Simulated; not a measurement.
# AlRu (Pm-3m): a series of runs

Aim: see how the results for AlRu move with the level of theory and the settings. Levels: LDA+U, PBE. Tasks: density of states, band structure.

Program: an electronic-structure code. These are calculated values, not measurements. Logs are shortened: lines on timing, memory, paths and dates and some standing lists are left out, and cuts for length are marked.

### 1 The crystal as given

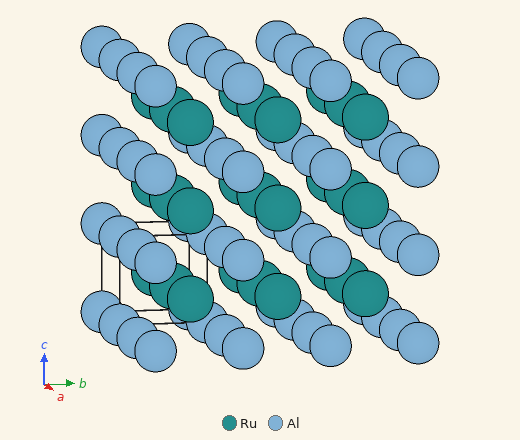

The structure, seen slightly off an axis (ruthenium teal, aluminium light blue).

### 2 Density of states, LDA+U

File input.yaml:

```yaml
crystal:
  lattice:
    - [2.9916, 0.0, 0.0]
    - [0.0, 2.9916, 0.0]
    - [0.0, 0.0, 2.9916]
  atoms:
    - { symbol: Ru, position: [0.5, 0.5, 0.5] }
    - { symbol: Al, position: [0.0, 0.0, 0.0] }
hamiltonian:
  xc: lda
  pseudopotentials: { kind: paw }
  hubbard: { sites: [{ species: Ru, l: d, u_eff: 4.0 }] }
kpoints:
  mp_grid: { grid: [9, 9, 9] }
scf:
  occupations: { method: fermi_dirac, width: 0.05 }
  n_extra_bands: 6
output:
  forces: true
  stress: true
  eigenvalues: true
  dos: { projected: false, de: 0.05, nscf_kmesh: { grid: [14, 14, 14] } }
```

Potentials or basis: built-in PAW.

Launch:

```bash
> dft run input.yaml --threads 2 --pin off --max-ram 5632MiB --backend cpu --events-out ev --progress --plain --runs-dir out
```

Standard output:

```text
Warning: RAYON_NUM_THREADS=2 ignored (pool sized by the plan → 2); use --threads N
Ru: projections on atomic orbitals take those of the free atom [Ar 3d10] 4s2 4p6 4d7 5s1, of charge +0.00 (hamiltonian.pseudopotentials.projection_atoms); the dataset's partial waves leave at most 8.1e-6 of an orbital's norm unspanned inside its sphere
Al: projections on atomic orbitals take those of the free atom [Ne] 3s2 3p1, of charge +0.00 (hamiltonian.pseudopotentials.projection_atoms); the dataset's partial waves leave at most 3.3e-8 of an orbital's norm unspanned inside its sphere
scf.n_extra_bands = 6 over 10 filled bands (N_el = 19.0): the run solves 16 bands
Engine: dft, aarch64-unknown-linux-gnu
Pseudopotentials: kind: paw
Pseudopotential: Ru, paw, valence charge 16, recommended cutoff 420 eV (normal), Ru.paw
Pseudopotential: Al, paw, valence charge 3, recommended cutoff 420 eV (normal), Al.paw
Functional definition: SPW92
  exchange = slater_x
  correlation = pw_c
Crystal: 2 atoms, lattice volume = 26.774 Å³
Basis set: ecut = 420 eV, 485 PW (Γ)
Bands: 16, of which v1, the nominal top of the filled ones, is band 10 counted from 1 (9 counted from 0)
Symmetry: 48 space group operations
Space group: Pm-3m (ITA 221), of the structure as read, at distance tolerance 3.0e-5 Å
k-points: 35 of 729
Non-local potential: Ru, projectors of the file, l = 0: 3, l = 1: 2, l = 2: 2, l = 3: 1
Non-local potential: Al, projectors of the file, l = 0: 2, l = 1: 2, l = 2: 1
PAW form: soft (Blöchl's): semilocal exchange-correlation on the pseudo side does not see the compensation charge
PAW frozen core: Ru, regenerated for the run's functional, and the local potential with it (the file was generated under x = pbe(κ = 0.804, μ = 0.2195149727645171), c = pbe(β = 0.06672455060314922))
PAW frozen core: Al, regenerated for the run's functional, and the local potential with it (the file was generated under x = pbe(κ = 0.804, μ = 0.2195149727645171), c = pbe(β = 0.06672455060314922))
PAW one-centre angular grid: Ru, 590 points (default); XC on 64 Gauss nodes
PAW one-centre angular grid: Al, 110 points (default); XC on 64 Gauss nodes
Initial density: superposition of atomic densities (chi_scale 0.1, normalization cell, long waves kept (reshape's long-wave potential 0.00 eV rms))
Initial wavefunctions: pseudopotential atomic-orbital guess
Functional: x = slater, c = lda
SCF iter   1: F=—  HF=-6269.456301 eV  |F-HF|=—  |Δ(HF+E_count)|=         —  Δρ=9.62e-2  dr2=2.74e0  ethr=3.10e-3  ⟨swp⟩=5.3  Hψ=2857  notcnv=0  defer=3
preconditioner: auto → none  [metal: Δε(μ)=0.038 eV  Ē_g=11.095 eV  σ=0.050 eV  W_gap=0.19  n_scr=6 (ndim 8)  ℏωp=23.8 eV  f_vac=0.000  D(μ)=1.27/eV (n_scr^D=6)  sad-step TF]
SCF iter   2: F=—  HF=-6268.867811 eV  |F-HF|=—  |Δ(HF+E_count)|=   5.88e-1  Δρ=2.73e-2  dr2=1.06e-1  ethr=3.10e-3  ⟨swp⟩=2.6  Hψ=1279  notcnv=0  defer=60
SCF iter   3: F=—  HF=-6268.911316 eV  |F-HF|=—  |Δ(HF+E_count)|=   4.35e-2  Δρ=1.49e-2  dr2=2.99e-2  ethr=5.56e-4  ⟨swp⟩=2.0  Hψ=739  notcnv=0  defer=60
SCF iter   4: F=—  HF=-6268.939212 eV  |F-HF|=—  |Δ(HF+E_count)|=   2.79e-2  Δρ=3.24e-3  dr2=6.77e-4  ethr=1.57e-4  ⟨swp⟩=2.3  Hψ=882  notcnv=0  defer=60
SCF iter   5: F=—  HF=-6268.941484 eV  |F-HF|=—  |Δ(HF+E_count)|=   2.27e-3  Δρ=6.73e-4  dr2=9.65e-5  ethr=3.56e-6  ⟨swp⟩=2.7  Hψ=911  notcnv=0  defer=59
SCF iter   6: F=—  HF=-6268.941551 eV  |F-HF|=—  |Δ(HF+E_count)|=   6.73e-5  Δρ=1.18e-4  dr2=4.37e-6  ethr=5.08e-7  ⟨swp⟩=1.9  Hψ=706  notcnv=0  defer=59
SCF iter   7: F=-6268.941551 eV  HF=-6268.941551 eV  |F-HF|=5.87e-10  |Δ(HF+E_count)|=   3.82e-9  Δρ=7.37e-6  dr2=6.38e-9  ethr=5.26e-10  ⟨swp⟩=7.7  Hψ=2785  notcnv=0
SCF 1 converged in 7 iterations: F = -6268.941551 eV  dr2 = 6.38e-9
NSCF: frozen V_eff on 120 k-points
SCF converged after 7 iterations
Free energy (F): -6268.941551 eV
Harris-Foulkes:  -6268.941551 eV  (|F-HF|=5.87e-10)
Internal energy: -6268.926916 eV  (E = F + TS)
E sigma→0 (E₀):  -6268.934234 eV
Entropy (-TS):   -0.014635 eV (-7.317 meV/atom)
Fermi energy:    15.201927 eV
--- Per-component energies (eV) ---
  E_band       = -124.615635
  E_kinetic    = 546.291955
  E_local      = -1816.368015  (includes V_loc(G=0)·N_el)
  E_nonlocal   = 362.287456
  E_hartree    = 647.280281
  E_xc         = -230.977161
  E_vxc        = -270.969566  (∫ρ·V_xc dr)
  E_hubbard    = 3.334199  (on-site DFT+U / exact-exchange correction)
  E_vhub       = -8.855089  (the Hubbard potential's part of the band-sum identity)
  E_paw        = -3786.579033  (= ΣΔE_a)
  E_vpaw       = -231.560084  (= ΣTr[D̂ρ^β])
  E_aug_tail   = -0.000224  (compensation charges beyond the density's cutoff)
  E_ewald      = -1994.823776
  E_core_change = 0.627401  (= ΣΔE_core)
  E_smearing   = -0.014635  (= −TS)
  E_closure    = -0.000000  (closes the sum)
  Σ components = -6268.941551   (vs F -6268.941551, Δ=0.00e0)
--- Forces (eV/Å), atoms counted from 1 ---
  atom   1  Ru     0.00000000    -0.00000000     0.00000000
  atom   2  Al    -0.00000000     0.00000000     0.00000000
  max |Σ_I F_I| component: 2.46e-29 eV/Å
--- Stress (GPa, compression-positive) ---
      -10.687366       0.000000       0.000000
       -0.000000     -10.687366       0.000000
        0.000000       0.000000     -10.687366
  P = ⅓ Tr σ = -10.6874 GPa (-106.874 kbar)
--- Band table (eV; the first three rows and the last of 35) ---
  k-point 0: bands = ["-55.0926", "-25.1405", "-25.1405", "-25.1405", "6.1281", "11.8925", "11.8925", "15.1639", "15.1639", "15.1639", "21.7884", "21.7884", "21.7884", "26.8365", "26.8365", "30.6942"]
  k-point 1: bands = ["-55.0907", "-25.1669", "-25.1383", "-25.1383", "6.3636", "11.9788", "11.9822", "14.8865", "14.8865", "15.1946", "20.7950", "22.2413", "22.2413", "26.3043", "27.5668", "31.4565"]
  k-point 2: bands = ["-55.0859", "-25.2330", "-25.1328", "-25.1328", "7.0432", "12.0836", "12.2099", "14.2895", "14.2895", "15.2733", "19.2034", "23.3702", "23.3702", "25.1325", "28.3994", "32.6065"]
  k-point 34: bands = ["-55.0458", "-25.3038", "-25.3035", "-25.3035", "10.3152", "10.5268", "10.5268", "16.8374", "16.8374", "18.4456", "18.9225", "20.3278", "20.3278", "24.4926", "24.4926", "24.8803"]
Occupation matrices written to <dir>
```

Run time: 1.9 s. Hardware: 2 threads of Arm Neoverse V1, shared host; peak memory 0.28 GiB.

What came out:

| Item | Value |
| --- | --- |
| Free energy | -6268.9416 eV |
| Pressure | -10.7 GPa |
| Band gap on the k mesh | none (metal or under the smearing width) |
| Density of states at the Fermi level | 1.27 states/eV per cell |

Levels at points of the mesh, in eV from the Fermi level:
| k point | band 8 | band 9 | band 10 | band 11 | band 12 | band 13 |
| --- | --- | --- | --- | --- | --- | --- |
| (0.00, 0.00, 0.00) | -0.04 | -0.04 | -0.04 | 6.59 | 6.59 | 6.59 |

States per cell in windows of 1 eV (zero at the Fermi level; states under -8 eV left out):
```
from (eV)  total
     -8.0   0.25
     -7.0   0.72
     -6.0   0.89
     -5.0   0.55
     -4.0   2.02
     -3.0   1.43
     -2.0   2.80
     -1.0   2.32
      0.0   0.53
      1.0   0.24
      2.0   0.83
      3.0   0.80
      4.0   0.47
      5.0   0.37
      6.0   1.28
      7.0   1.06
```

Eigenvalues of the final occupation matrices:
```tsv
site	spin	trace	eigenvalues
site 1	1	3.88	0.67 0.67 0.84 0.84 0.84
```

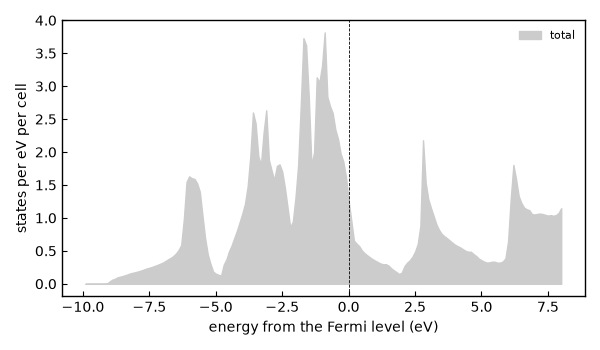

Density of states, up to where the computed bands end.

Caveat: U without spin polarisation on a metal has little footing; the PAW data sets come from PBE, with cores solved anew for the run's functional, which leaves a small shift of forces and pressure.

### 3 Density of states, LDA+U

input.yaml: that of step 2 with these lines changed.

```diff
@@ -11,3 +11,3 @@
   pseudopotentials: { kind: paw }
-  hubbard: { sites: [{ species: Ru, l: d, u_eff: 4.0 }] }
+  hubbard: { sites: [{ species: Ru, l: d, u_eff: 5.0 }] }
 kpoints:
@@ -22 +22,5 @@
   dos: { projected: false, de: 0.05, nscf_kmesh: { grid: [14, 14, 14] } }
+  write_density: true
+  write_potential: true
+  elf: true
+  volumetric_format: npy
```

Potentials or basis: built-in PAW.

Launch:

```bash
> dft run input.yaml --threads 2 --pin off --max-ram 5632MiB --backend cpu --events-out ev --progress --plain --runs-dir out
```

Wall time 2 s (2 threads of Arm Neoverse V1, shared host); peak memory 0.3 GiB.

The run converged. Its results:

```yaml
Free_energy: -6268.1210 eV
Pressure: -10.9 GPa
Band_gap_on_the_k_mesh: none (metal or under the smearing width)
Density_of_states_at_the_Fermi_level: 0.95 states/eV per cell
```

Levels at points of the mesh, in eV from the Fermi level:
| k point | band 7 | band 8 | band 9 | band 10 | band 11 | band 12 | band 13 | band 14 |
| --- | --- | --- | --- | --- | --- | --- | --- | --- |
| (0.00, 0.00, 0.00) | -3.20 | -0.21 | -0.21 | -0.21 | 6.69 | 6.69 | 6.69 | 11.76 |

States per cell in windows of 1 eV (zero at the Fermi level; states under -8 eV left out):
```csv
from (eV),total
-8.0,0.24
-7.0,0.79
-6.0,0.88
-5.0,0.54
-4.0,1.91
-3.0,1.54
-2.0,2.92
-1.0,2.18
0.0,0.53
1.0,0.26
2.0,0.59
3.0,0.96
4.0,0.52
5.0,0.34
6.0,1.20
7.0,1.05
```

Eigenvalues of the final occupation matrices:
```csv
site,spin,trace,eigenvalues
site 1,1,3.90,0.66 0.66 0.86 0.86 0.86
```

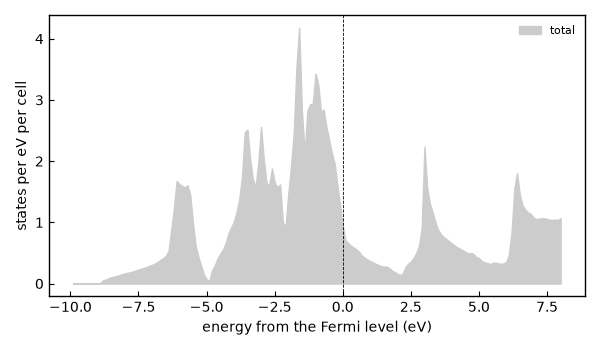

Density of states, up to where the computed bands end.

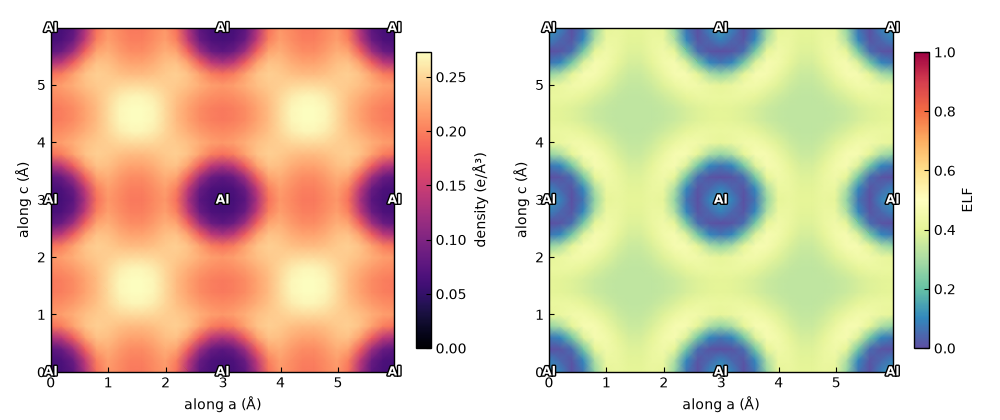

Density (left) and ELF (right) in the ac plane at y = 0.000 (fractional), which holds Al. Only atoms in the plane are labelled. Both are smooth PAW fields of the valence electrons: close to the nuclei they are not physical.

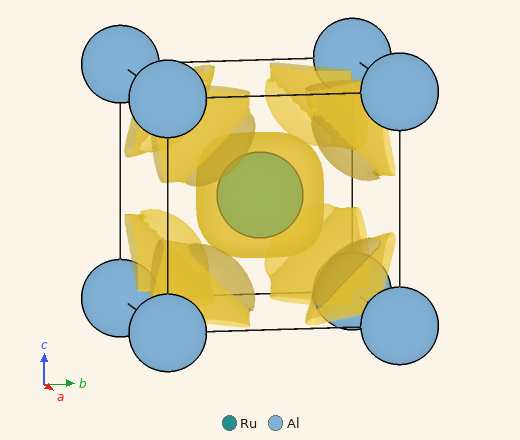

Surface of ELF = 0.43, just under the lower of the main maxima, in one cell; it is cut at the cell's faces.

Maxima of ELF: 0.49 in the shell around Al, 1.0 Å from Al.

Caveat: U without spin polarisation on a metal has little footing; the PAW data sets come from PBE, with cores solved anew for the run's functional, which leaves a small shift of forces and pressure.

(Continued in part 2 of 2.)
